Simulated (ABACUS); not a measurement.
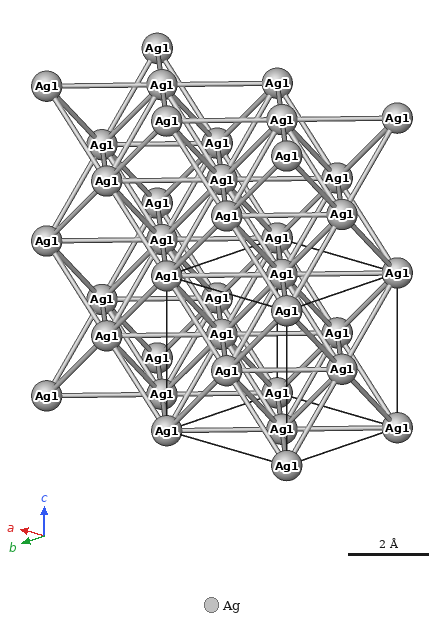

Fig. 1: The structure (ball-and-stick view of the cell 4 times as large as that of the calculation, set on its symmetry axes, repeated 2 × 1 × 2, seen at an oblique angle; atoms are numbered from 1 in the order of the input).

# Run report: Ag, band-structure run (part 1 of 2)

System: Ag (Fm-3m, 1 atom in the cell).
Method: Kohn-Sham DFT of a periodic cell, SOGGA, unnamed-code NC PBE, no spin polarisation (ABACUS 3.10.1).

The structure derives from an entry of the Crystallography Open Database.

Log:
```
ABACUS v3.10.1

               Atomic-orbital Based Ab-initio Computation at UStc

 ------------------------------------------------------------------------------------

 READING GENERAL INFORMATION
                           global_out_dir = OUT.Ag/
                           global_in_card = INPUT
                               pseudo_dir = ./
                              orbital_dir =
                                    DSIZE = 4
                                    GSIZE = 1

 READING UNITCELL INFORMATION
                                    ntype = 1
                  lattice constant (Bohr) = 1.88973
              lattice constant (Angstrom) = 1

 READING ATOM TYPE 1
                               atom label = Ag
                      L=0, number of zeta = 1
                      L=1, number of zeta = 1
                      L=2, number of zeta = 1
             number of atom for this type = 1

                        TOTAL ATOM NUMBER = 1
DIRECT COORDINATES
    atom                   x                   y                   z     mag                  vx                  vy                  vz
taud_Ag1            0.0000000000        0.0000000000        0.0000000000  0.0000        0.0000000000        0.0000000000        0.0000000000

                          Volume (Bohr^3) = 115.046
                             Volume (A^3) = 17.0481

 Lattice vectors: (Cartesian coordinate: in unit of a_0)
                   +0            +2.04275            +2.04275
             +2.04275                  +0            +2.04275
             +2.04275            +2.04275                  +0
 Reciprocal vectors: (Cartesian coordinate: in unit of 2 pi/a_0)
            -0.244768           +0.244768           +0.244768
            +0.244768           -0.244768           +0.244768
            +0.244768           +0.244768           -0.244768
 The esolver type has been set to : ksdft_pw

                PAO radial cut off (Bohr) = 10

 Read in pseudopotential file is Ag.upf
                     pseudopotential type = NC
          exchange-correlation functional = PBE
                 nonlocal core correction = 1
                        valence electrons = 19
                                     lmax = 3
                           number of zeta = 4
                     number of projectors = 7
                           L of projector = 0
                           L of projector = 0
                           L of projector = 1
                           L of projector = 1
                           L of projector = 2
                           L of projector = 2
                           L of projector = 3
 XC functional updated to : GGA_X_SOGGA+GGA_C_PBE
          exchange-correlation functional = GGA_X_SOGGA+GGA_C_PBE
     initial pseudo atomic orbital number = 10

 SETUP THE ELECTRONS NUMBER
            electron number of element Ag = 19
      total electron number of element Ag = 19
            AUTOSET number of electrons:  = 19
                           occupied bands = 10
                                   NBANDS = 20
                                   NLOCAL = 9

%%%%%%%%%%%%%%%%%%%%%%%%%%%%%%%%%%%%%%%%%%%%%%%%%%%%%%%%%%%%%%%%%%%%%%%%%%%%%%%%%%%%%%%%%%%%%%%%%%%%%%%%%%
 Warning: the number of valence electrons in pseudopotential > 11 for Ag: [Kr] 4d10 5s1
 Pseudopotentials with additional electrons can yield (more) accurate outcomes, but may be less efficient.
 If you're confident that your chosen pseudopotential is appropriate, you can safely ignore this warning.
%%%%%%%%%%%%%%%%%%%%%%%%%%%%%%%%%%%%%%%%%%%%%%%%%%%%%%%%%%%%%%%%%%%%%%%%%%%%%%%%%%%%%%%%%%%%%%%%%%%%%%%%%%

 SETUP THE PLANE WAVE BASIS
 energy cutoff for charge/potential (unit:Ry) = 284
            fft grid for charge/potential = [ 30, 30, 30 ]
                        fft grid division = [ 1, 1, 1 ]
        big fft grid for charge/potential = [ 30, 30, 30 ]
                                     nbxx = 7200
                                     nrxx = 7200

 SETUP PLANE WAVES FOR CHARGE/POTENTIAL
                    number of plane waves = 9377
                         number of sticks = 583

 PARALLEL PW FOR CHARGE/POTENTIAL
     PROC   COLUMNS(POT)             PW
        1            145           2342
        2            146           2345
        3            146           2345
        4            146           2345
 --------------- sum -------------------
        4            583           9377
                            number of |g| = 141
                                  max |g| = 25.6421
                                  min |g| = 0.179734

----------- Double Check Mixing Parameters Begin ------------
mixing_type: broyden
mixing_beta: 0.7
mixing_gg0: 1
mixing_gg0_min: 0.1
mixing_ndim: 8
----------- Double Check Mixing Parameters End ------------

 LATTICE VECTORS: (CARTESIAN COORDINATE: IN UNIT OF A0)
                   +0            +2.04275            +2.04275
             +2.04275                  +0            +2.04275
             +2.04275            +2.04275                  +0
                       right hand lattice = 1
                                   NORM_A = 2.88888
                                   NORM_B = 2.88888
                                   NORM_C = 2.88888
                           ALPHA (DEGREE) = 60
                           BETA  (DEGREE) = 60
                           GAMMA (DEGREE) = 60

 The lattice vectors have been changed (STRU_SIMPLE.cif)

(for optimal symmetric configuration:)
                             BRAVAIS TYPE = 3
                     BRAVAIS LATTICE NAME = 03. Cubic F (face-centered)
                                    ibrav = 3
                                    IBRAV = 3
                                  BRAVAIS = FACE CENTERED CUBIC
                       LATTICE CONSTANT A = 4.0855
Original cell was already a primitive cell.
                        ROTATION MATRICES = 48
              PURE POINT GROUP OPERATIONS = 48
                   SPACE GROUP OPERATIONS = 48
                              POINT GROUP = O_h
               POINT GROUP IN SPACE GROUP = O_h

 SETUP K-POINTS
                                    nspin = 1
                   Input type of k points = Monkhorst-Pack(Gamma)
                                   nkstot = 729
                       right hand lattice = 1
(for reciprocal lattice: )
                             BRAVAIS TYPE = 2
                     BRAVAIS LATTICE NAME = 02. Cubic I (body-centered)
                                    ibrav = 2
                       right hand lattice = 1
(for k-lattice: )
                             BRAVAIS TYPE = 2
                     BRAVAIS LATTICE NAME = 02. Cubic I (body-centered)
                                    ibrav = 2
                       right hand lattice = 1
                        ROTATION MATRICES = 48
                               nkstot_ibz = 35
K-POINTS REDUCTION ACCORDING TO SYMMETRY
     IBZ    DIRECT_X    DIRECT_Y    DIRECT_Z  WEIGHT  ibz2bz
       1  0.00000000  0.00000000  0.00000000  0.0014       0
       2  0.11111111  0.11111111  0.11111111  0.0110       1
       3  0.22222222  0.22222222  0.22222222  0.0110       2
       4  0.33333333  0.33333333  0.33333333  0.0110       3
       5  0.44444444  0.44444444  0.44444444  0.0110       4
       6  0.11111111  0.11111111  0.00000000  0.0082      10
       7  0.22222222  0.22222222  0.11111111  0.0329      11
       8  0.33333333  0.33333333  0.22222222  0.0329      12
       9  0.44444444  0.44444444  0.33333333  0.0329      13
      10 -0.44444444  0.44444444  0.44444444  0.0329      14
      11  0.44444444  0.33333333  0.33333333  0.0329      15
      12  0.22222222  0.22222222  0.33333333  0.0329      16
      13  0.22222222  0.11111111  0.11111111  0.0165      17
      14  0.22222222  0.22222222  0.00000000  0.0082      20
      15  0.33333333  0.11111111  0.33333333  0.0329      21
      16  0.44444444  0.44444444  0.22222222  0.0329      22
      17 -0.33333333  0.44444444  0.44444444  0.0329      23
      18 -0.44444444  0.33333333  0.33333333  0.0329      24
      19  0.44444444  0.22222222  0.22222222  0.0165      25
      20  0.33333333  0.33333333  0.00000000  0.0082      30
      21  0.44444444  0.44444444  0.11111111  0.0329      31
      22 -0.22222222  0.44444444  0.44444444  0.0329      32
      23 -0.33333333  0.33333333  0.33333333  0.0165      33
      24  0.44444444  0.44444444  0.00000000  0.0082      40
      25 -0.11111111  0.44444444  0.44444444  0.0165      41
      26  0.33333333  0.11111111  0.22222222  0.0329     102
      27  0.44444444  0.33333333  0.22222222  0.0658     103
      28 -0.44444444  0.44444444  0.33333333  0.0658     104
      29  0.44444444  0.33333333  0.11111111  0.0329     112
      30 -0.44444444  0.44444444  0.22222222  0.0658     113
[... 5 further k points ...]

                               nkstot now = 35
[... K-POINTS DIRECT COORDINATES: 35 rows ...]

           k-point number in this process = 35
       minimum distributed K point number = 35
[... stars of the k points ...]

[... K-POINTS CARTESIAN COORDINATES: 35 rows ...]

[... K-POINTS DIRECT COORDINATES: 35 rows ...]

 SETUP PLANE WAVES FOR WAVE FUNCTIONS
     energy cutoff for wavefunc (unit:Ry) = 71
              fft grid for wave functions = [ 30, 30, 30 ]
                    number of plane waves = 1759
                         number of sticks = 199

 PARALLEL PW FOR WAVE FUNCTIONS
     PROC   COLUMNS(POT)             PW
        1             49            440
        2             50            439
        3             50            440
        4             50            440
 --------------- sum -------------------
        4            199           1759

 SETUP NONLOCAL PSEUDOPOTENTIALS IN PLANE WAVE BASIS
 Ag non-local projectors:
 projector 1 L=0
 projector 2 L=0
 projector 3 L=1
 projector 4 L=1
 projector 5 L=2
 projector 6 L=2
 projector 7 L=3
      TOTAL NUMBER OF NONLOCAL PROJECTORS = 25

 Init Non-Local PseudoPotential table :
 Init Non-Local-Pseudopotential done.

                                     npwx = 307

 Make real space PAO into reciprocal space.
       max mesh points in Pseudopotential = 1001
     dq(describe PAO in reciprocal space) = 0.01
                                    max q = 1015

 number of pseudo atomic orbitals for Ag is 4
WARNING: norm of atomic wavefunction # 4 of atomic type Ag is 0.999773, renormalized

 -------------------------------------------
 SELF-CONSISTENT
 -------------------------------------------
                                 init_chg = atomic

 PW ALGORITHM --------------- ION=   1  ELEC=   1--------------------------------
 Notice: Threshold on eigenvalues was too large.
 hsover_error=0.19 > DRHO=0.0932906
 Origin diag ethr = 0.01
 New diag ethr = 0.000491003

 Density error is 0.0930703116431
                          Error Threshold = 0.000491003169498
----------------------------------------------------------
     Energy           Rydberg                 eV
----------------------------------------------------------
 E_KohnSham     -309.1483888035      -4206.1796152476
 E_Harris       -313.5254937932      -4265.7331838513
 E_Fermi        1.3189957479         17.9458578086
----------------------------------------------------------

 PW ALGORITHM --------------- ION=   1  ELEC=   2--------------------------------

 Density error is 0.0448983613372
                          Error Threshold = 0.00048984374549
----------------------------------------------------------
     Energy           Rydberg                 eV
----------------------------------------------------------
 E_KohnSham     -309.1754050240      -4206.5471897843
 E_Harris       -306.2615358730      -4166.9019661037
 E_Fermi        1.2780545670         17.3888244661
----------------------------------------------------------

 PW ALGORITHM --------------- ION=   1  ELEC=   3--------------------------------

 Density error is 0.000155826028838
                          Error Threshold = 0.000236307164933
----------------------------------------------------------
     Energy           Rydberg                 eV
----------------------------------------------------------
 E_KohnSham     -309.1847812002      -4206.6747592056
 E_Harris       -309.2712896088      -4207.8517664885
 E_Fermi        1.2902587062         17.5548702980
----------------------------------------------------------
```

The command was `OMP_NUM_THREADS=1 mpirun -np 4 abacus > log`.
